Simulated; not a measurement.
## Two runs on GaP

System: GaP (R-3m, 4 atoms in the cell).
Method of run A: DFT PBEsol, scalar-relativistic, plane waves, PAW, no spin polarisation.

The structure derives from a Materials Project entry. Text and figures count atoms from 1; the logs count them from 0 in places.

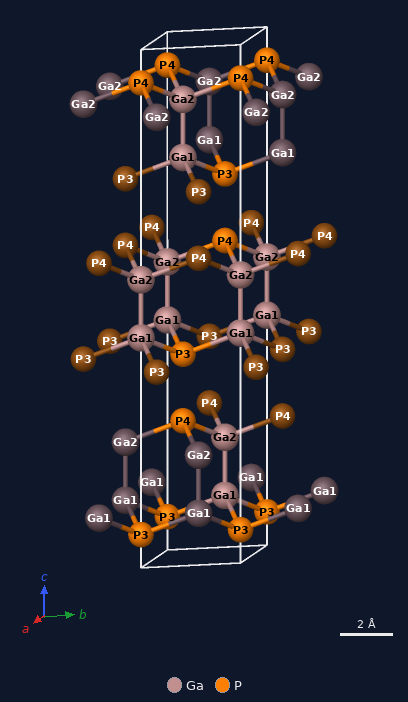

The structure as given in the input (ball-and-stick view of the cell 3 times as large as that of the calculation, set on its symmetry axes, seen slightly off an axis; neighbours outside the cell are drawn fainter; atoms are numbered from 1 in the order of the input).

### The input, run A
```yaml
crystal:
  lattice:
    - [2.0015387926, 1.1555889607, 6.8174304035]
    - [-2.0015387926, 1.1555889607, 6.8174304035]
    - [0.0, -2.3111779214, 6.8174304035]
  atoms:
    - { symbol: Ga, position: [0.4439449953, 0.4439449953, 0.4439449953] }
    - { symbol: Ga, position: [0.5560550047, 0.5560550047, 0.5560550047] }
    - { symbol: P, position: [0.0642742876, 0.0642742876, 0.0642742876] }
    - { symbol: P, position: [0.9357257124, 0.9357257124, 0.9357257124] }
basis:
  ecutwfc: 420
kpoints:
  mp_grid: { grid: [9, 9, 9] }
hamiltonian:
  xc: pbesol
scf:
  occupations: { method: gaussian, width: 0.02 }
output:
  forces: true
  stress: true
  eigenvalues: true
```

Command:
```bash
dft run input.yaml --threads 1 --pin off --max-ram 1331MiB --backend cpu --events-out ev --progress --plain --runs-dir out
```

Hardware: 1 thread of an x86-64 CPU, shared host.

### Output, shortened to warnings, some set-up lines, iterations and results (run A)
```
Basis set: ecut = 420 eV, 1847 PW (Γ), FFT grids on a1−a3, a2−a3, a3, exchange–correlation on 54×54×100 points (8 copies of the dense FFT grid, shifted against one another)
Symmetry: 12 space group operations
k-points: 85 of 729
Initial density: superposition of atomic densities (neutral atoms: chi_scale 0, normalization atom), corrected by the library's trained network
[...]
SCF iter   1: F=—  HF=-8966.588528 eV  |F-HF|=—  |Δ(HF+E_count)|=         —  Δρ=4.59e-3  dr2=3.71e-2  ethr=1.77e-3  ⟨swp⟩=6.9  Hψ=9291  notcnv=0
SCF iter   2: F=—  HF=-8966.580132 eV  |F-HF|=—  |Δ(HF+E_count)|=   8.40e-3  Δρ=1.72e-3  dr2=4.67e-3  ethr=1.03e-4  ⟨swp⟩=2.6  Hψ=3363  notcnv=0
SCF iter   3: F=—  HF=-8966.579522 eV  |F-HF|=—  |Δ(HF+E_count)|=   6.10e-4  Δρ=6.46e-4  dr2=7.25e-4  ethr=1.30e-5  ⟨swp⟩=2.1  Hψ=2656  notcnv=0
SCF iter   4: F=—  HF=-8966.579673 eV  |F-HF|=—  |Δ(HF+E_count)|=   1.51e-4  Δρ=1.89e-4  dr2=3.27e-5  ethr=2.01e-6  ⟨swp⟩=3.0  Hψ=3415  notcnv=0
SCF iter   5: F=—  HF=-8966.579700 eV  |F-HF|=—  |Δ(HF+E_count)|=   2.72e-5  Δρ=1.13e-4  dr2=1.42e-5  ethr=9.10e-8  ⟨swp⟩=2.0  Hψ=3401  notcnv=0
SCF iter   6: F=—  HF=-8966.579697 eV  |F-HF|=—  |Δ(HF+E_count)|=   3.29e-6  Δρ=2.67e-5  dr2=7.19e-7  ethr=3.95e-8  ⟨swp⟩=2.0  Hψ=3397  notcnv=0
SCF iter   7: F=-8966.579698 eV  HF=-8966.579698 eV  |F-HF|=4.41e-8  |Δ(HF+E_count)|=   1.34e-6  Δρ=4.31e-6  dr2=2.30e-8  ethr=2.78e-10  ⟨swp⟩=7.4  Hψ=9307  notcnv=0
SCF 1 converged in 7 iterations: F = -8966.579698 eV  dr2 = 2.30e-8
SCF converged after 7 iterations
Free energy (F): -8966.579698 eV
Harris-Foulkes:  -8966.579698 eV  (|F-HF|=4.41e-8)
Internal energy: -8966.579664 eV  (E = F + TS)
E sigma→0 (E₀):  -8966.579681 eV
Entropy (-TS):   -0.000034 eV (-0.008 meV/atom)
Fermi energy:    5.332618 eV
--- Per-component energies (eV) ---
  E_band       = -174.036520
  E_kinetic    = 363.230921
  E_local      = -4883.913688  (includes V_loc(G=0)·N_el)
  E_nonlocal   = 916.777942
  E_hartree    = 2248.075371
  E_xc         = -255.191755
  E_vxc        = -232.508670  (∫ρ·V_xc dr)
  E_paw        = -5004.682354  (= ΣΔE_a)
  E_vpaw       = -833.776045  (= ΣTr[D̂ρ^β])
  E_aug_tail   = -0.000227  (compensation charges beyond the density's cutoff)
  E_ewald      = -2352.694022
  E_core_change = 1.818148  (= ΣΔE_core)
  E_smearing   = -0.000034  (= −TS)
  E_closure    = -0.000000  (closes the sum)
  Σ components = -8966.579698   (vs F -8966.579698, Δ=0.00e0)
--- Forces (eV/Å), atoms counted from 1 ---
  atom   1  Ga     0.00000000    -0.00000000    -2.46612950
  atom   2  Ga    -0.00000000     0.00000000     2.46612950
  atom   3  P     -0.00000000    -0.00000000    -0.77664333
  atom   4  P      0.00000000     0.00000000     0.77664333
  max |Σ_I F_I| component: 1.11e-16 eV/Å
--- Stress (GPa, compression-positive) ---
       -7.989597       0.000000       0.000000
        0.000000      -7.989597      -0.000000
        0.000000      -0.000000      -7.677392
  P = ⅓ Tr σ = -7.8855 GPa (-78.855 kbar)
```

The input of run B differs as follows (lines with − go, lines with + come):
```diff
-    - [2.0015387926, 1.1555889607, 6.8174304035]
-    - [-2.0015387926, 1.1555889607, 6.8174304035]
-    - [0.0, -2.3111779214, 6.8174304035]
+    - [1.9503597729, 1.1260407399, 6.2621942595]
+    - [-1.9503597729, 1.1260407399, 6.2621942595]
+    - [0.0, -2.2520814797, 6.2621942595]
-    - { symbol: Ga, position: [0.4439449953, 0.4439449953, 0.4439449953] }
-    - { symbol: Ga, position: [0.5560550047, 0.5560550047, 0.5560550047] }
-    - { symbol: P, position: [0.0642742876, 0.0642742876, 0.0642742876] }
-    - { symbol: P, position: [0.9357257124, 0.9357257124, 0.9357257124] }
+    - { symbol: Ga, position: [0.4352769269, 0.4352769269, 0.4352769269] }
+    - { symbol: Ga, position: [0.5647230731, 0.5647230731, 0.5647230731] }
+    - { symbol: P, position: [0.0551919341, 0.0551919341, 0.0551919341] }
+    - { symbol: P, position: [0.9448080659, 0.9448080659, 0.9448080659] }
-  xc: pbesol
+  xc: pbe
```

What does this change do to the results?

The total energies belong to different methods, so their difference says nothing on which is more stable or more accurate. A gap of 0.80 eV opens on the mesh, where run A has none. The pressure goes from −7.89 to 2.83 GPa. The largest force goes from 2.466 to 1.975 eV/Å. The volume per atom goes from 23.65 to 20.63 Å³. The functional changes from PBEsol to PBE. The number of SCF iterations is the same. The plane waves at Γ go from 1847 to 1635.

### Output, shortened to warnings, some set-up lines, iterations and results (run B)
```
Basis set: ecut = 420 eV, 1635 PW (Γ), FFT grids on a1−a3, a2−a3, a3, exchange–correlation on 54×54×90 points (8 copies of the dense FFT grid, shifted against one another)
Symmetry: 12 space group operations
k-points: 85 of 729
Initial density: superposition of atomic densities (neutral atoms: chi_scale 0, normalization atom), corrected by the library's trained network
[...]
SCF iter   1: F=—  HF=-9078.457841 eV  |F-HF|=—  |Δ(HF+E_count)|=         —  Δρ=2.71e-3  dr2=2.47e-2  ethr=1.77e-3  ⟨swp⟩=7.2  Hψ=10025  notcnv=0
SCF iter   2: F=—  HF=-9078.450052 eV  |F-HF|=—  |Δ(HF+E_count)|=   7.79e-3  Δρ=9.81e-4  dr2=1.28e-3  ethr=6.86e-5  ⟨swp⟩=4.0  Hψ=4987  notcnv=0
SCF iter   3: F=—  HF=-9078.449795 eV  |F-HF|=—  |Δ(HF+E_count)|=   2.58e-4  Δρ=4.43e-4  dr2=2.15e-4  ethr=3.55e-6  ⟨swp⟩=2.0  Hψ=3621  notcnv=0
SCF iter   4: F=—  HF=-9078.449776 eV  |F-HF|=—  |Δ(HF+E_count)|=   1.85e-5  Δρ=2.25e-4  dr2=4.10e-5  ethr=5.96e-7  ⟨swp⟩=2.0  Hψ=3400  notcnv=0
SCF iter   5: F=—  HF=-9078.449819 eV  |F-HF|=—  |Δ(HF+E_count)|=   4.28e-5  Δρ=5.85e-5  dr2=3.03e-6  ethr=1.14e-7  ⟨swp⟩=3.1  Hψ=4015  notcnv=0
SCF iter   6: F=—  HF=-9078.449821 eV  |F-HF|=—  |Δ(HF+E_count)|=   1.83e-6  Δρ=1.51e-5  dr2=1.62e-7  ethr=8.41e-9  ⟨swp⟩=2.0  Hψ=3424  notcnv=0
SCF iter   7: F=-9078.449821 eV  HF=-9078.449821 eV  |F-HF|=1.49e-8  |Δ(HF+E_count)|=   1.68e-7  Δρ=8.07e-6  dr2=3.69e-8  ethr=2.78e-10  ⟨swp⟩=7.2  Hψ=9054  notcnv=0
SCF 1 converged in 7 iterations: F = -9078.449821 eV  dr2 = 3.69e-8
SCF converged after 7 iterations
Free energy (F): -9078.449821 eV
Harris-Foulkes:  -9078.449821 eV  (|F-HF|=1.49e-8)
Internal energy: -9078.449821 eV  (E = F + TS)
E sigma→0 (E₀):  -9078.449821 eV
Fermi energy:    7.746012 eV
--- Per-component energies (eV) ---
  E_band       = -120.100768
  E_kinetic    = 373.666606
  E_local      = -4488.223063  (includes V_loc(G=0)·N_el)
  E_nonlocal   = 915.500757
  E_hartree    = 2075.820902
  E_xc         = -262.038522
  E_vxc        = -238.546248  (∫ρ·V_xc dr)
  E_paw        = -5114.433141  (= ΣΔE_a)
  E_vpaw       = -834.129239  (= ΣTr[D̂ρ^β])
  E_aug_tail   = -0.000208  (compensation charges beyond the density's cutoff)
  E_ewald      = -2578.743152
  E_smearing   = -0.000000  (= −TS)
  E_closure    = -0.000000  (closes the sum)
  Σ components = -9078.449821   (vs F -9078.449821, Δ=0.00e0)
--- Forces (eV/Å), atoms counted from 1 ---
  atom   1  Ga    -0.00000000    -0.00000000    -0.23054030
  atom   2  Ga    -0.00000000     0.00000000     0.23054030
  atom   3  P      0.00000000     0.00000000     1.97498903
  atom   4  P      0.00000000    -0.00000000    -1.97498903
  max |Σ_I F_I| component: 1.39e-17 eV/Å
--- Stress (GPa, compression-positive) ---
       -0.951795       0.000000       0.000000
        0.000000      -0.951795       0.000000
        0.000000       0.000000      10.384348
  P = ⅓ Tr σ = 2.8269 GPa (28.269 kbar)
```

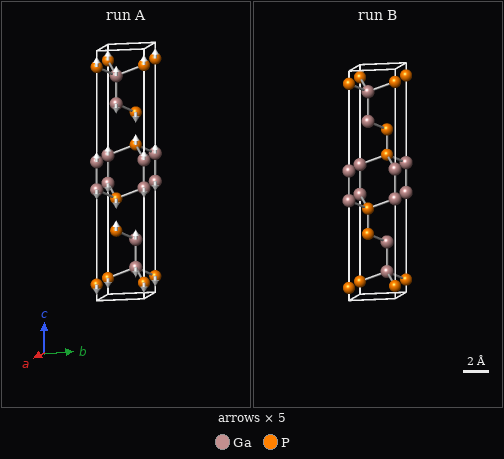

The two input geometries at one scale (ball-and-stick view of the cell 3 times as large as that of the calculation, set on its symmetry axes, seen slightly off an axis). The white arrows on the first give the shifts of the atoms relative to the cell, with their mean removed, magnified 5 times. The largest moves relative to the cell, 0.17 Å, are those of P atoms. Largest moves by element: P 0.17 Å, Ga 0.16 Å. (The mean shift of all atoms is removed.) Cell: a = b 4.003 → 3.901 Å (−2.6 %), c 20.452 → 18.787 Å (−8.1 %). Volume −12.8 %. Among the contacts that change: P–P 2.629 → 2.074 Å, Ga–Ga 2.293 → 2.432 Å, Ga–P 2.498 → 2.417 Å.

### The two runs side by side

| quantity | run A | run B |
| --- | --- | --- |
| outcome | converged | converged |
| free energy per atom (eV) | −2241.6449 | −2269.6125 |
| gap on the mesh (eV) | 0.00 | 0.80 |
| pressure (GPa) | −7.89 | 2.83 |
| volume per atom (Å³) | 23.65 | 20.63 |
| largest force (eV/Å) | 2.466 | 1.975 |
| SCF iterations | 7 | 7 |
| irreducible k-points | 85 | 85 |
| plane waves at Γ | 1847 | 1635 |
| wall time (shared host) | 4.8 s | 5 s |

For run A: The cell is under a tension of 7.9 GPa at this level, so it is not at its volume of zero pressure.
